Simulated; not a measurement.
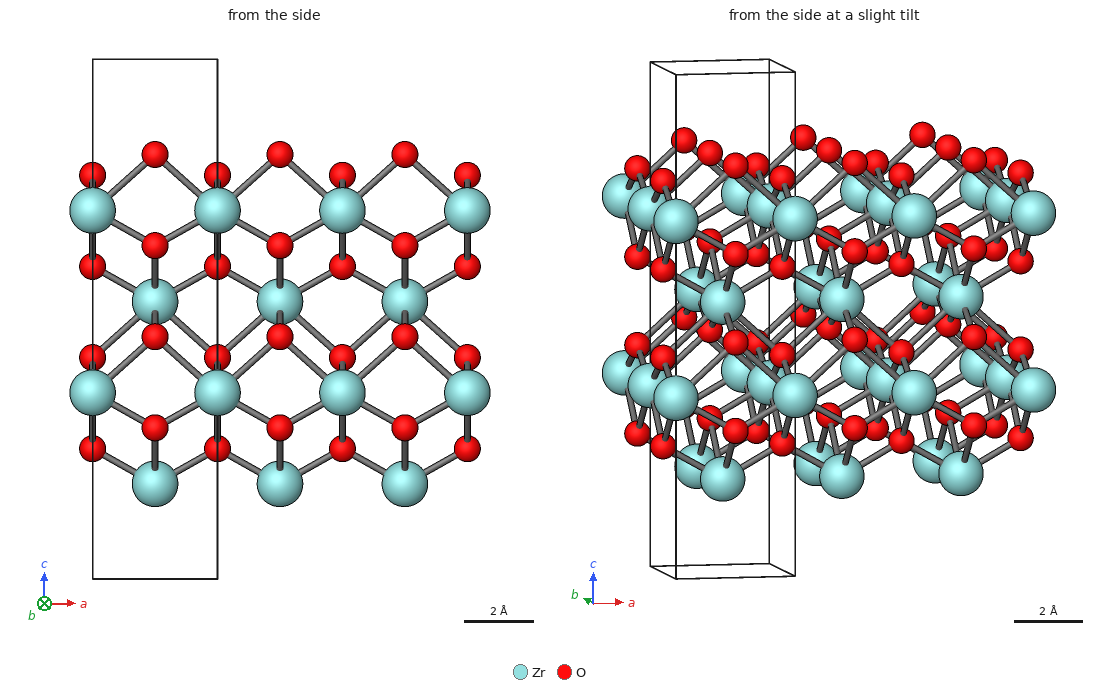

A ball-and-stick picture of a periodic slab, seen from the side and from the side at a slight tilt. The surface normal points up in side views; the box is the simulation cell. 3×2 cells are drawn in the plane, with atoms at the edges repeated.

The cell holds 4 Zr, 8 O.

**How is each face terminated?**

The top face ends in O, the bottom face in Zr. The faces differ, so the slab can carry a dipole.

**Estimate the thickness.**

About 10 Å from the lowest to the highest atom, with about 6 Å of vacuum to the next image.

**Write the layer sequence, upper face first.**

Twelve planes: O / O / Zr / O / O / Zr / O / O / Zr / O / O / Zr.

Its origin is a structure as deposited in the Crystallography Open Database. The crystal was then opened or pressed together across a cut. It was run through an electronic-structure code as a DFT input.

At this level of theory the run's own cell isn't at rest (forces up to 2.2 eV/Å), so its distances can differ from those at equilibrium, the more so the softer the solid.

Run time: the PBE single point behind this (12 atoms in its input) took 27 s on 2 threads of Arm Neoverse V2, with a peak memory of 0.58 GiB. The host was shared, so the time is rough. The program was a development build.
